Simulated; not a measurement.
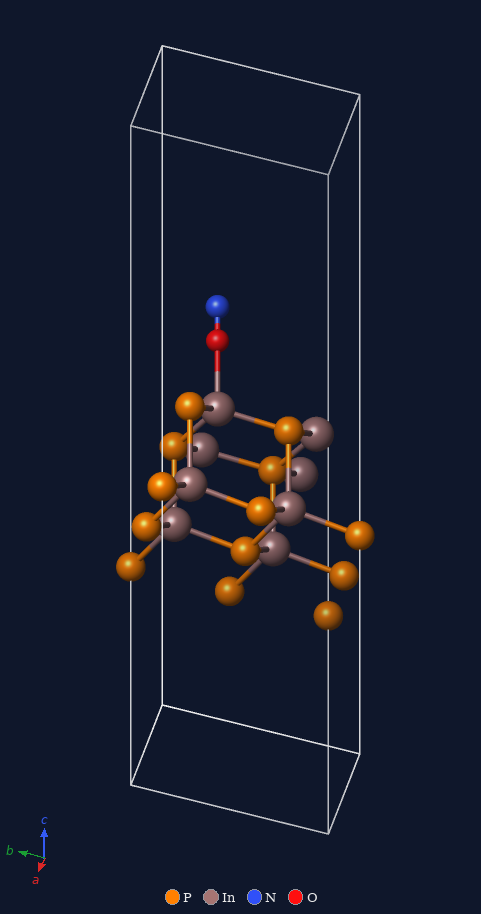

Ball-and-stick representation of a periodic structure, projected from a general direction. The lines enclose the simulation cell; boundary atoms appear with their images. Cell: a = 8.335 Å, b = 8.335 Å, c = 23.413 Å, α = 90.00°, β = 90.00°, γ = 120.00°.

Caption:

The formula is In$_{8}$P$_{8}$NO. The cell has 18 atoms, namely 8 In, 8 P, 1 N, 1 O. About every N there is one O at about 1.2 Å. Each O has one In and one N in a nearly linear arrangement (about 2.4 Å to In, 1.2 Å to N). Coordination numbers (contacts within bonding distance): In 3 to 4 (mean 3.6) and P 3 to 4 (mean 3.5). The contacts within bonding distance build In8P8NO layers parallel to (001).

The cell started as a structure based on an entry of the Crystallography Open Database, from which, or from its relaxed cell, a slab was cut and an adsorbate added. The atoms were relaxed in a fixed cell with the program, DFT PBE+D3(BJ), scalar-relativistic, plane waves, PAW, but for eight held in place.

Cost: the PBE+D3(BJ) relaxation behind this (18 atoms in its input) needed 3.1 min on 4 threads of Arm Neoverse V1, with a peak memory of 2.8 GiB. The host was shared with other jobs. The program was a development build.
